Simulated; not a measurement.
Band-structure calculation of WSe$_{2}$ (part 2 of 2)

The same run, continued: WSe$_{2}$ (P6₃/mmc, 6 atoms in the cell); DFT, PBEsol, all-electron LAPW, scalar-relativistic, no spin polarisation; 11×11×3 k-mesh, Fermi–Dirac smearing of 0.08 eV. The structure derives from an entry of the Crystallography Open Database.

Geometry of the input (Å; fractional positions):
```
3.2900  0.0000  0.0000
-1.6450  2.8492  0.0000
0.0000  0.0000  12.9700
W  0.3333  0.6667  0.2500
W  0.6667  0.3333  0.7500
Se 0.3333  0.6667  0.6210
Se 0.6667  0.3333  0.1210
Se 0.3333  0.6667  0.8790
Se 0.6667  0.3333  0.3790
```

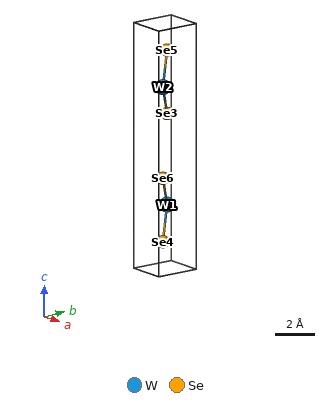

Fig. 1: The structure as given in the input (ball-and-stick view of the cell of the calculation, seen slightly off an axis; atoms are numbered from 1 in the order of the input).

Output, continued:
```
  k-point 2: bands = ["-402.8707", "-402.8707", "-402.8646", "-402.8646", "-402.8646", "-402.8646", "-218.1593", "-218.1593", "-218.1593", "-218.1593", "-218.1483", "-218.1483", "-218.1483", "-218.1483", "-218.1449", "-218.1449", "-192.7424", "-192.7424", "-192.7424", "-192.7424", "-132.4205", "-132.4205", "-132.4205", "-132.4205", "-132.4205", "-132.4205", "-132.4205", "-132.4205", "-132.3822", "-132.3822", "-132.3822", "-132.3822", "-59.2185", "-59.2185", "-32.8657", "-32.8657", "-32.8654", "-32.8654", "-32.8652", "-32.8652", "-32.8648", "-32.8647", "-32.8397", "-32.8397", "-32.8394", "-32.8394", "-32.8387", "-32.8386", "-32.8384", "-32.8383", "-32.8285", "-32.8282", "-32.8263", "-32.8260", "-23.5083", "-23.5082", "-23.3953", "-23.3953", "-23.3807", "-23.3807", "-13.5195", "-13.5195", "-13.5192", "-13.5192", "-13.5092", "-13.5092", "-13.5053", "-13.5053", "-13.5051", "-13.5051", "-13.5019", "-13.5019", "-13.4982", "-13.4982", "-0.1683", "0.0840", "0.9567", "1.3694", "7.9978", "9.1149", "11.2297", "11.9380", "11.9693", "12.4374", "12.4632", "12.8862", "13.2293", "13.2923", "13.4208", "13.8973", "14.1457", "14.7878", "17.3221", "17.3929", "17.4607", "17.5373", "17.5564", "17.8012", "17.8219", "17.9280", "20.1338", "20.7077", "23.2532", "23.2581", "23.7907", "24.5353", "24.7827", "24.8603", "25.4890", "25.8562", "26.0332"]
  k-point 31: bands = ["-402.8707", "-402.8707", "-402.8646", "-402.8646", "-402.8646", "-402.8646", "-218.1593", "-218.1593", "-218.1593", "-218.1593", "-218.1483", "-218.1483", "-218.1483", "-218.1483", "-218.1449", "-218.1449", "-192.7424", "-192.7424", "-192.7424", "-192.7424", "-132.4205", "-132.4205", "-132.4205", "-132.4205", "-132.4205", "-132.4205", "-132.4205", "-132.4205", "-132.3822", "-132.3822", "-132.3822", "-132.3822", "-59.2079", "-59.2079", "-32.8643", "-32.8643", "-32.8632", "-32.8632", "-32.8623", "-32.8623", "-32.8622", "-32.8622", "-32.8414", "-32.8412", "-32.8405", "-32.8404", "-32.8395", "-32.8394", "-32.8394", "-32.8393", "-32.8263", "-32.8263", "-32.8239", "-32.8238", "-23.5645", "-23.5645", "-23.5119", "-23.5119", "-23.4575", "-23.4575", "-13.5191", "-13.5191", "-13.5171", "-13.5171", "-13.5085", "-13.5085", "-13.5079", "-13.5079", "-13.5066", "-13.5066", "-13.5020", "-13.5020", "-13.4986", "-13.4986", "2.1088", "2.1286", "2.2325", "2.2515", "9.1205", "9.1668", "9.2350", "9.3139", "10.4118", "10.4281", "10.7459", "10.8298", "11.4315", "11.5251", "12.2994", "12.4307", "14.4942", "14.6228", "16.4360", "16.4424", "17.1695", "17.7293", "18.0116", "18.1252", "19.2409", "19.4906", "20.6242", "20.8708", "21.1911", "22.0374", "23.3276", "23.7178", "25.5307", "25.6069", "25.8641", "26.1274", "26.2181"]
--- Löwdin populations: 6 sites ---
  site symbol       q [e]
     0      W     73.6500
     1      W     73.6500
     2     Se     34.0712
     3     Se     34.0712
     4     Se     34.0712
     5     Se     34.0712
  spilling = 0.001463 (of n_electrons = 284.000000)
```

File dos.tsv:
```
# E-E_F[eV]	g_bin_mean(E)[states/eV]	N(E)
# format = dft-dos/2
# fermi_ev = 15.409440
# fermi_mp_grid = 11 11 3
# fermi_mp_shift = 0 0 0
# g_bin_mean(E): the states in a bin one row spacing wide, centred on E, divided by that spacing. States that the method places at a single energy (under output.dos.method: tetrahedron, those of a tetrahedron whose four corners have one energy) are counted whole in the row whose bin holds that energy (on the edge of two bins, in the lower row). The sum of g_bin_mean over a run of rows, times the row spacing, is the number of states from half a spacing under the first of them to half a spacing over the last (a plain sum, not the trapezoid rule).
-14.000000	4.029512e0	1.505014e2
-13.800000	4.978425e0	1.513766e2
-13.600000	7.268221e0	1.526100e2
-13.400000	8.759302e0	1.541656e2
-13.200000	4.398747e0	1.558041e2
-13.000000	0.000000e0	1.560000e2
-12.800000	0.000000e0	1.560000e2
-12.600000	0.000000e0	1.560000e2
-12.400000	0.000000e0	1.560000e2
-12.200000	0.000000e0	1.560000e2
-12.000000	0.000000e0	1.560000e2
-11.800000	0.000000e0	1.560000e2
-11.600000	0.000000e0	1.560000e2
-11.400000	0.000000e0	1.560000e2
-11.200000	0.000000e0	1.560000e2
-11.000000	0.000000e0	1.560000e2
-10.800000	0.000000e0	1.560000e2
-10.600000	0.000000e0	1.560000e2
-10.400000	0.000000e0	1.560000e2
-10.200000	0.000000e0	1.560000e2
-10.000000	0.000000e0	1.560000e2
-9.800000	0.000000e0	1.560000e2
-9.600000	0.000000e0	1.560000e2
-9.400000	0.000000e0	1.560000e2
-9.200000	0.000000e0	1.560000e2
-9.000000	0.000000e0	1.560000e2
-8.800000	0.000000e0	1.560000e2
-8.600000	0.000000e0	1.560000e2
-8.400000	0.000000e0	1.560000e2
-8.200000	0.000000e0	1.560000e2
-8.000000	0.000000e0	1.560000e2
-7.800000	0.000000e0	1.560000e2
-7.600000	3.786707e-3	1.560000e2
-7.400000	1.635866e-1	1.560100e2
-7.200000	8.281563e-1	1.560783e2
-7.000000	1.726349e0	1.563247e2
-6.800000	2.457209e0	1.567723e2
-6.600000	3.292622e0	1.573408e2
-6.400000	5.112020e0	1.581255e2
-6.200000	3.667742e0	1.591678e2
-6.000000	5.892092e0	1.599139e2
-5.800000	4.441861e0	1.611295e2
-5.600000	3.426959e0	1.618634e2
-5.400000	2.475925e0	1.624906e2
-5.200000	3.459000e0	1.629702e2
-5.000000	5.398169e0	1.639887e2
-4.800000	6.299535e0	1.649458e2
-4.600000	3.857316e0	1.662068e2
-4.400000	3.407167e0	1.668449e2
-4.200000	3.667659e0	1.675372e2
-4.000000	4.756089e0	1.683143e2
-3.800000	6.754330e0	1.695607e2
-3.600000	4.631722e0	1.707337e2
-3.400000	3.467388e0	1.714974e2
-3.200000	3.092784e0	1.721549e2
-3.000000	6.124651e0	1.730210e2
-2.800000	7.373888e0	1.743673e2
-2.600000	8.582007e0	1.759891e2
-2.400000	4.597152e0	1.773766e2
-2.200000	5.413810e0	1.782959e2
-2.000000	3.652935e0	1.792703e2
-1.800000	2.868050e0	1.798573e2
-1.600000	6.412844e0	1.806348e2
-1.400000	5.516349e0	1.820659e2
-1.200000	3.767165e0	1.829865e2
-1.000000	2.250854e0	1.835754e2
-0.800000	8.553596e-1	1.838762e2
-0.600000	2.956897e-1	1.839769e2
-0.400000	9.776524e-3	1.840000e2
-0.200000	0.000000e0	1.840000e2
0.000000	0.000000e0	1.840000e2
0.200000	0.000000e0	1.840000e2
0.400000	0.000000e0	1.840000e2
0.600000	1.803597e-1	1.840045e2
0.800000	1.396955e0	1.841341e2
1.000000	2.878709e0	1.845440e2
1.200000	3.478623e0	1.852321e2
1.400000	5.044669e0	1.860362e2
1.600000	7.667523e0	1.871777e2
1.800000	9.011003e0	1.890884e2
2.000000	9.641778e0	1.908345e2
2.200000	7.231241e0	1.927629e2
2.400000	4.049776e0	1.936875e2
2.600000	5.070345e0	1.946436e2
2.800000	3.821851e0	1.955892e2
3.000000	2.554547e0	1.961613e2
3.200000	2.772881e0	1.966761e2
3.400000	5.677533e0	1.975383e2
3.600000	2.979231e0	1.984112e2
3.800000	3.231789e0	1.990503e2
4.000000	2.619274e0	1.996063e2
4.200000	2.180542e0	2.000885e2
4.400000	1.359009e0	2.004569e2
4.600000	1.185995e0	2.006817e2
4.800000	1.525194e0	2.009500e2
5.000000	1.892879e0	2.012947e2
5.200000	1.985853e0	2.016966e2
5.400000	1.912072e0	2.020675e2
5.600000	1.736281e0	2.024486e2
5.800000	2.233179e0	2.028224e2
6.000000	2.472074e0	2.033113e2
6.200000	2.674818e0	2.038257e2
6.400000	2.360418e0	2.043108e2
6.600000	2.318167e0	2.048238e2
6.800000	1.812735e0	2.051989e2
7.000000	2.513437e0	2.056259e2
7.200000	2.864262e0	2.062035e2
7.400000	2.816794e0	2.067295e2
7.600000	3.268938e0	2.073602e2
7.800000	4.851715e0	2.080317e2
8.000000	5.340817e0	2.092519e2
```

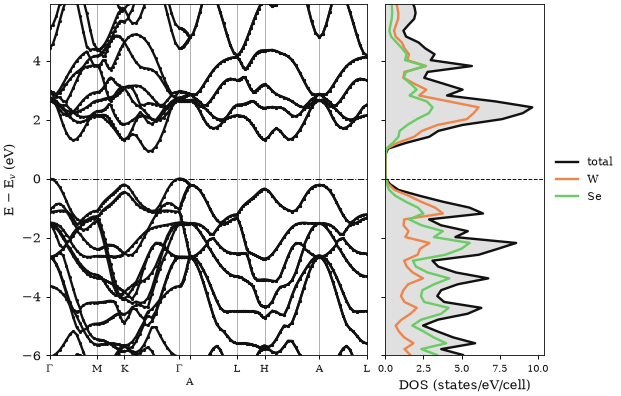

Fig. 2: Band structure along Γ–M–K–Γ–A–L–H–A–L and density of states (projected on atomic shells), with energies from the valence-band top. There is a gap of 0.93 eV on this path, indirect, from Γ to between K and Γ.

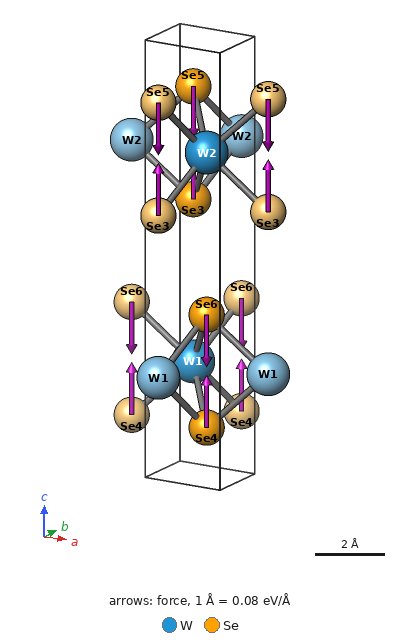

Fig. 3: Forces on the atoms as pink arrows (ball-and-stick view of the cell of the calculation, seen slightly off an axis; neighbours outside the cell are drawn fainter; atoms are numbered from 1 in the order of the input). The largest act on all 4 Se atoms (0.13 eV/Å). The geometry is not a stationary point of this energy.

Key numbers:

- outcome: converged
- space group (tolerance 0.01 Å): P6₃/mmc (194)
- electrons in bands (core shells apart): 184
- free energy: −1142474.7761 eV
- Fermi energy: 15.409 eV
- pressure: −1.20 GPa
- electronic character: gap of 0.93 eV
- largest force (length of the vector): 0.125 eV/Å
- hardware: 2 threads of Intel Xeon (Granite Rapids), 64 GiB of memory available, shared host
- wall time: 91 s (CPU time 3 min)
- peak memory: 1.2 GiB

Spin–orbit coupling is left out, which matters for W.
